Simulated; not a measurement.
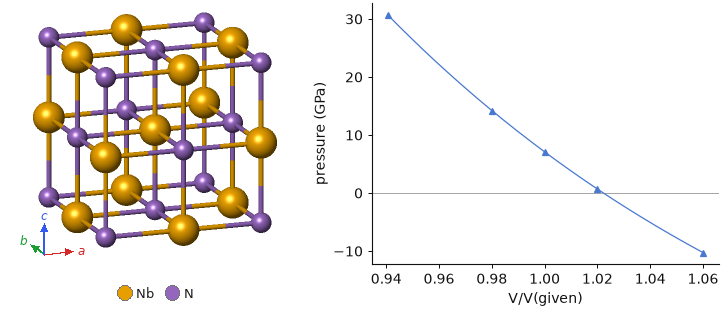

Pressure against V/V(given) for NbN, space group Fm-3m (No. 225). The conventional cell is drawn beside the plot.

V(given) is 10.57 Å³/atom.

The pressure falls from 30.7 GPa at V/V(given) 0.941 to −10.2 GPa at 1.060, and changes sign near 1.023. The volume at zero pressure from a fit of the pressures is 10.8 Å³/atom. The bulk modulus from that fit is 308 GPa.

Computed with an electronic-structure code: periodic Kohn-Sham DFT of a crystal at fixed atoms, scaled to the stated factor times the given cell; pressure positive in compression. Level: PBE.

method frozen-core PAW; relativity scalar; k mesh 13×13×13; occupations Fermi–Dirac; smearing width 0.08 eV; wave cutoff 420 eV; PAW set soft_2.

Cell as given: a = 3.103 Å, b = 3.103 Å, c = 3.103 Å, α = 60.00°, β = 60.00°, γ = 60.00°; 2 atoms.

Input of one of the runs behind the figure:
```
crystal:
  lattice:
    - [0.0, 2.1945, 2.1945]
    - [2.1945, 0.0, 2.1945]
    - [2.1945, 2.1945, 0.0]
  atoms:
    - { symbol: Nb, position: [0.5, 0.5, 0.5] }
    - { symbol: "N", position: [0.0, 0.0, 0.0] }
kpoints:
  mp_grid: { grid: [13, 13, 13] }
  band_path:
    path:
      - [0.0, 0.0, 0.0]
      - [0.5, 0.0, 0.5]
      - [0.625, 0.25, 0.625]
      - [0.375, 0.375, 0.75]
      - [0.0, 0.0, 0.0]
      - [0.5, 0.5, 0.5]
      - [0.5, 0.25, 0.75]
      - [0.5, 0.0, 0.5]
    npoints: 14
scf:
  occupations: { method: fermi_dirac, width: 0.08 }
hamiltonian:
  xc: pbe
  pseudopotentials: { kind: paw }
output:
  forces: true
  stress: true
  eigenvalues: true
  efg: { contact_densities: true }
  populations: true
  bader: true
  dos: { projected: true, de: 0.2, e_range: [-14, 8] }
  write_density: true
  write_potential: true
  elf: true
  volumetric_format: npy
```

Launched with:
```bash
dft run input.yaml --threads 1 --pin off --max-ram 2048MiB --backend cpu --events-out ev --progress --plain --runs-dir out
```

Time and hardware: 5 timed runs behind this (inputs of 2 atoms) took 3.9 to 14 s of wall time each (median 4.2 s), on one thread of Arm Neoverse V1. The hosts were shared, so the times are rough. The program was a development build.
